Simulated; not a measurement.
A periodic structure is given below.

```yaml
crystal:
  lattice:
    - [3.31247, 0.00000, 0.00000]
    - [-1.65624, 2.86868, 0.00000]
    - [0.00000, 0.00000, 14.44212]
  atoms:
    - { symbol: Mo, position: [0.66667, 0.33333, 0.25000] }
    - { symbol: Mo, position: [0.33333, 0.66667, 0.75000] }
    - { symbol: S, position: [0.66667, 0.33333, 0.64452] }
    - { symbol: S, position: [0.33333, 0.66667, 0.35548] }
    - { symbol: S, position: [0.66667, 0.33333, 0.85548] }
    - { symbol: S, position: [0.33333, 0.66667, 0.14452] }
```

Describe what this structure looks like.

The solid is MoS₂. Space group: P6_3/mmc (No. 194). Lattice: primitive hexagonal. The structure is of the kind named 2H molybdenite (MoS₂) type. Cell content 2 Mo, 4 S; Z = 2. The polyhedra are MoS6 trigonal prisms; they share edges. Around each Mo lie six S in a trigonal prismatic arrangement at 2.45 Å. Each S atom is coordinated by three Mo in a trigonal pyramidal arrangement at 2.45 Å. Some metal-metal contacts may not be counted. The contacts within bonding distance build MoS2 layers parallel to (001).

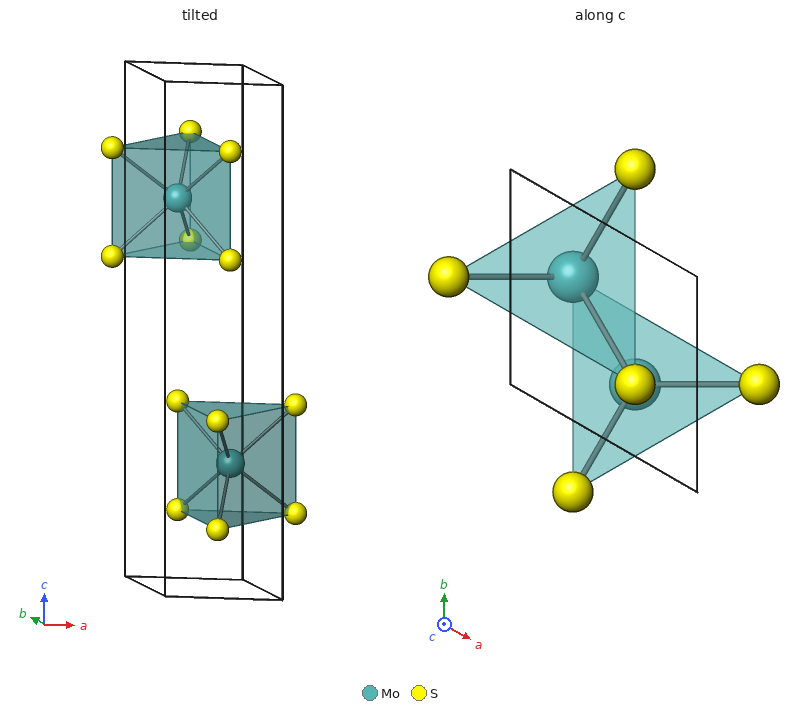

Polyhedral drawing of the structure, looking slightly off an axis and along the c axis. The wireframe shows the conventional unit cell. Some neighbours outside the box are added. Colours: molybdenum teal, sulfur yellow.

The cell started as a structure listed in the Materials Project. Later steps of the study changed the cell or its atoms. It was run through an electronic-structure code as a DFT input.

At this level of theory the cell isn't at rest (stretched, at -5 GPa), so its distances can differ from those at equilibrium, the more so the softer the solid.

Run time: the run behind this (6 atoms in its input, 2 SCF iterations) took 24 s of wall time on one thread of Intel Xeon Platinum 8259CL (Skylake/Cascade Lake), with a peak memory of 0.5 GiB. Launch command: `dft run input.yaml --threads 1 --pin off --max-ram 2560MiB --backend cpu --events-out ev --progress --plain --runs-dir out`. The host was shared with other jobs. The program was a development build.
